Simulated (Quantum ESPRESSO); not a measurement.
# Single-point calculation, with input and output: Si

The run: single-point calculation of Si (1 atom in the cell). Method and program: Kohn-Sham DFT of a periodic cell, r2SCAN, SG15 PBE 1.2, no spin polarisation (Quantum ESPRESSO 7.5).

The structure derives from a Materials Project entry.

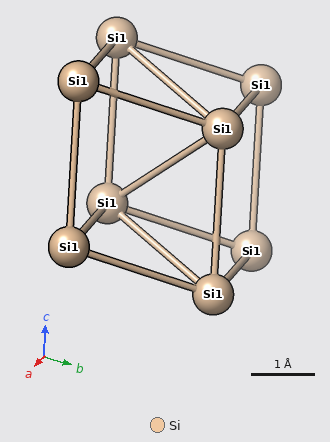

Fig. 1: The structure (ball-and-stick view of the cell of the calculation, seen slightly off an axis; atoms are numbered from 1 in the order of the input). An atom can appear more than once, as a periodic image. Near neighbours in the periodic cell (some may lie outside the picture): Si has 10 Si at 2.64 to 2.65 Å.

**Input**
```
&CONTROL
  calculation = 'scf'
  prefix = 'pwscf'
  outdir = './tmp'
  pseudo_dir = './pseudo'
  tstress = .true.
  disk_io = 'nowf'
/
&SYSTEM
  ibrav = 0
  nat = 1
  ntyp = 1
  ecutwfc = 40
  nbnd = 7
  input_dft = 'r2scan'
  occupations = 'smearing'
  smearing = 'fd'
  degauss = 0.00367493
  nosym = .true.
  nr1 = 24
  nr2 = 24
  nr3 = 24
/
&ELECTRONS
  conv_thr = 1d-08
  electron_maxstep = 120
  mixing_beta = 0.5
/
ATOMIC_SPECIES
Si    28.0850 Si_ONCV_PBE-1.2.upf
CELL_PARAMETERS angstrom
  -1.6269149300    1.6269149300    1.3203298500
   1.6269149300   -1.6269149300    1.3203298500
   1.6269149300    1.6269149300   -1.3203298500
ATOMIC_POSITIONS crystal
Si     0.0000000000    0.0000000000    0.0000000000
K_POINTS automatic
10 10 10 0 0 0
```

Machine: 2 threads of Arm Neoverse V1, 24 GiB of memory available, shared host.

Launch command:
```bash
OMP_NUM_THREADS=1 mpirun -n 2 pw.x -nk 2 -in pw.in > pw.out
```

**The program's output**
```
This program is part of the open-source Quantum ESPRESSO suite
     for quantum simulation of materials; please cite
         "P. Giannozzi et al., J. Phys.:Condens. Matter 21 395502 (2009);
         "P. Giannozzi et al., J. Phys.:Condens. Matter 29 465901 (2017);
         "P. Giannozzi et al., J. Chem. Phys. 152 154105 (2020);
          URL
     in publications or presentations arising from this work. More details at

     IMPORTANT: XC functional enforced from input :
     Exchange-correlation= R2SCAN
                           (   0   0   0   0   0 497 498)
     Any further DFT definition will be discarded
     Please, verify this is what you really want

     K-points division:     npool     =       2
     Subspace diagonalization in iterative solution of the eigenvalue problem:
     a serial algorithm will be used

     G-vector sticks info
     --------------------
     sticks:   dense  smooth     PW     G-vecs:    dense   smooth      PW
     Sum         279     279    121                 3195     3195     915

     Using Slab Decomposition

     bravais-lattice index     =            0
     lattice parameter (alat)  =       5.0129  a.u.
     unit-cell volume          =      94.3341 (a.u.)^3
     number of atoms/cell      =            1
     number of atomic types    =            1
     number of electrons       =         4.00
     number of Kohn-Sham states=            7
     kinetic-energy cutoff     =      40.0000  Ry
     charge density cutoff     =     160.0000  Ry
     scf convergence threshold =      1.0E-08
     mixing beta               =       0.5000
     number of iterations used =            8  plain     mixing
     Exchange-correlation= R2SCAN
                           (   0   0   0   0   0 497 498)

     celldm(1)=   5.012933  celldm(2)=   0.000000  celldm(3)=   0.000000
     celldm(4)=   0.000000  celldm(5)=   0.000000  celldm(6)=   0.000000

     crystal axes: (cart. coord. in units of alat)
               a(1) = (  -0.613298   0.613298   0.497725 )
               a(2) = (   0.613298  -0.613298   0.497725 )
               a(3) = (   0.613298   0.613298  -0.497725 )

     reciprocal axes: (cart. coord. in units 2 pi/alat)
               b(1) = (  0.000000  0.815264  1.004571 )
               b(2) = (  0.815264  0.000000  1.004571 )
               b(3) = (  0.815264  0.815264  0.000000 )

     PseudoPot. # 1 for Si read from file:
     Si_ONCV_PBE-1.2.upf
     Pseudo is Norm-conserving, Zval =  4.0
     Generated using ONCVPSP code by D. R. Hamann
     Using radial grid of  602 points,  4 beta functions with:
                l(1) =   0
                l(2) =   0
                l(3) =   1
                l(4) =   1

     atomic species   valence    mass     pseudopotential
     Si                4.00    28.08500     Si( 1.00)

     No symmetry found

   Cartesian axes

     site n.     atom                  positions (alat units)
         1        Si     tau(   1) = (   0.0000000   0.0000000   0.0000000  )

     number of k points=   504  Fermi-Dirac smearing, width (Ry)=  0.0037

     Number of k-points >= 100: set verbosity='high' to print them.

     Dense  grid:     3195 G-vectors     FFT dimensions: (  24,  24,  24)

     WARNING: libxc functional with ID  497 depends
      on external parameters: check the user_guide of
      QE if you need to modify them or to check their
      default values.

     WARNING: libxc functional with ID  498 depends
      on external parameters: check the user_guide of
      QE if you need to modify them or to check their
      default values.

     Initial potential from superposition of free atoms

     starting charge       3.9538, renormalised to       4.0000
     Starting wfcs are random

     Self-consistent Calculation

     iteration #  1     ecut=    40.00 Ry     beta= 0.50
     Davidson diagonalization with overlap
     ethr =  1.00E-02,  avg # of iterations =  7.2

     Threshold (ethr) on eigenvalues was too large:
     Diagonalizing with lowered threshold

     Davidson diagonalization with overlap
     ethr =  3.08E-04,  avg # of iterations =  1.8

     total energy              =      -7.83431819 Ry
     estimated scf accuracy    <       0.01251210 Ry

     iteration #  2     ecut=    40.00 Ry     beta= 0.50
     Davidson diagonalization with overlap
     ethr =  3.13E-04,  avg # of iterations =  1.0

     total energy              =      -7.83843116 Ry
     estimated scf accuracy    <       0.00329057 Ry

     iteration #  3     ecut=    40.00 Ry     beta= 0.50
     Davidson diagonalization with overlap
     ethr =  8.23E-05,  avg # of iterations =  2.2

     total energy              =      -7.83869131 Ry
     estimated scf accuracy    <       0.00001288 Ry

     iteration #  4     ecut=    40.00 Ry     beta= 0.50
     Davidson diagonalization with overlap
     ethr =  3.22E-07,  avg # of iterations =  4.5

     total energy              =      -7.83871203 Ry
     estimated scf accuracy    <       0.00001180 Ry

     iteration #  5     ecut=    40.00 Ry     beta= 0.50
     Davidson diagonalization with overlap
     ethr =  2.95E-07,  avg # of iterations =  1.0

     total energy              =      -7.83871851 Ry
     estimated scf accuracy    <       0.00000892 Ry

     iteration #  6     ecut=    40.00 Ry     beta= 0.50
     Davidson diagonalization with overlap
     ethr =  2.23E-07,  avg # of iterations =  2.0

     total energy              =      -7.83872064 Ry
     estimated scf accuracy    <       0.00000126 Ry

     iteration #  7     ecut=    40.00 Ry     beta= 0.50
     Davidson diagonalization with overlap
     ethr =  3.14E-08,  avg # of iterations =  1.0

     total energy              =      -7.83872093 Ry
     estimated scf accuracy    <       0.00000070 Ry

     iteration #  8     ecut=    40.00 Ry     beta= 0.50
     Davidson diagonalization with overlap
     ethr =  1.76E-08,  avg # of iterations =  2.0

     total energy              =      -7.83872109 Ry
     estimated scf accuracy    <       0.00000007 Ry

     iteration #  9     ecut=    40.00 Ry     beta= 0.50
     Davidson diagonalization with overlap
     ethr =  1.68E-09,  avg # of iterations =  1.0

     total energy              =      -7.83872110 Ry
     estimated scf accuracy    <       0.00000003 Ry

     iteration # 10     ecut=    40.00 Ry     beta= 0.50
     Davidson diagonalization with overlap
     ethr =  6.55E-10,  avg # of iterations =  1.0

     End of self-consistent calculation

     Number of k-points >= 100: set verbosity='high' to print the bands.

     the Fermi energy is    11.1354 ev

!    total energy              =      -7.83872110 Ry
     estimated scf accuracy    <          9.6E-11 Ry
     smearing contrib. (-TS)   =      -0.00027280 Ry
     internal energy E=F+TS    =      -7.83844830 Ry

     The total energy is F=E-TS. E is the sum of the following terms:
     one-electron contribution =       4.72089506 Ry
     hartree contribution      =       0.03498671 Ry
     xc contribution           =      -2.46100325 Ry
     ewald contribution        =     -10.13332683 Ry

     convergence has been achieved in  10 iterations

     Computing stress (Cartesian axis) and pressure

          total   stress  (Ry/bohr**3)                   (kbar)     P=       30.64
   0.00027723   0.00000000  -0.00000000           40.78        0.00       -0.00
   0.00000000   0.00027723  -0.00000000            0.00       40.78       -0.00
  -0.00000000  -0.00000000   0.00007032           -0.00       -0.00       10.34

=------------------------------------------------------------------------------=
   JOB DONE.
=------------------------------------------------------------------------------=
```

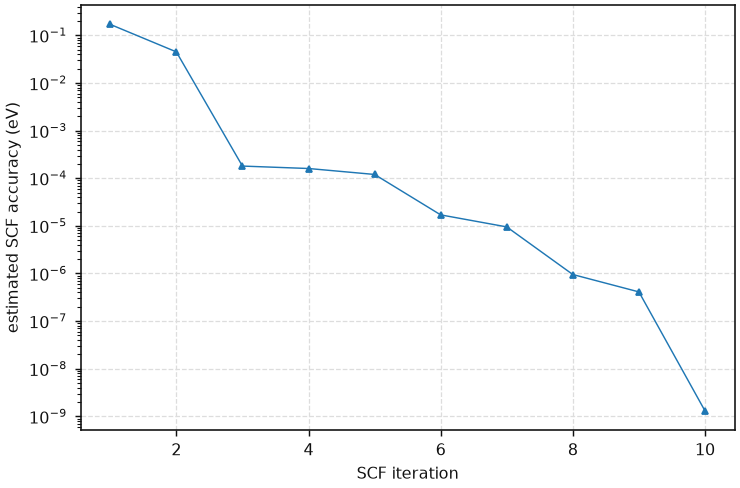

Fig. 2: Convergence of the self-consistent field: estimated SCF accuracy against the iteration. The field takes 10 iterations in all.

**Key numbers**

```tsv
quantity	value
outcome	converged
space group (tolerance 0.01 Å)	I4/mmm (139)
electrons treated	4
free energy	−106.6512 eV
Fermi energy	11.135 eV
gap on the k-point mesh	none (metallic)
pressure	3.06 GPa
wall time	57 s (CPU time 1.9 min)
peak memory	0.1 GiB
```

Further notes kept with the run: potentials made for another functional. Points of doubt noted for this run: coarse mesh; potentials made for another functional.
